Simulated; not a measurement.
System: FeSi₂, space group P4/mmm (No. 123).

Structure:
```
Fe Si
1.0
     2.68400    0.00000    0.00000
     0.00000    2.68400    0.00000
     0.00000    0.00000    5.12800
Fe Si
1 2
Direct
  0.00000 0.00000 0.00000
  0.50000 0.50000 0.73000
  0.50000 0.50000 0.27000
```

Method: all-electron LAPW DFT, collinear spins; energies at scaled volumes of the given cell, shape and fractions fixed, counted from the fit's minimum, third-order Birch-Murnaghan fit. Level: PBE, collinear spin.

```tsv
setting	value
k mesh	10×10×5
occupations	Fermi–Dirac
smearing width	0.05 eV
potentials	all electron LAPW, scalar relativistic
program settings	basis error eV/atom 0.001
```

Describe the result: the energy against volume. The volume takes the values 11.57, 11.82, 12.07, 12.31, 12.56, 12.81, 13.05 Å³/atom.

A third-order Birch–Murnaghan fit gives V0 = 12.55 Å³/atom, B0 = 187 GPa and B′ = 4.7. The energy is 51.14 meV/atom at volume 11.57 Å³/atom and 11.00 meV/atom at 13.05 Å³/atom; the lowest computed point is at volume 12.56 Å³/atom (0.00 meV/atom), and no other minimum shows.

```csv
volume (Å³/atom),energy (meV/atom)
11.57,51.14
11.82,27.43
12.07,11.52
12.31,2.61
12.56,0.00
12.81,3.02
13.05,11.00
```

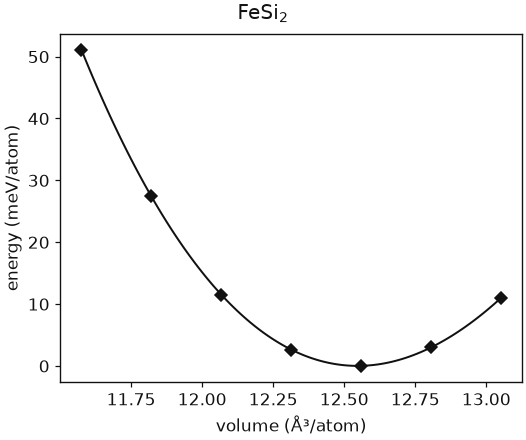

Limits of the calculation: the program warns: seeded moment not kept; shape and atomic fractions are frozen while scaling, which makes layered, chain and framework solids too stiff.

A run of the PBE equation of state behind this (3 atoms in its input) took 2.1 min of wall time on 4 threads of AMD EPYC 7R13 (Zen 3). The host was shared, so the time is rough. The program was a development build.
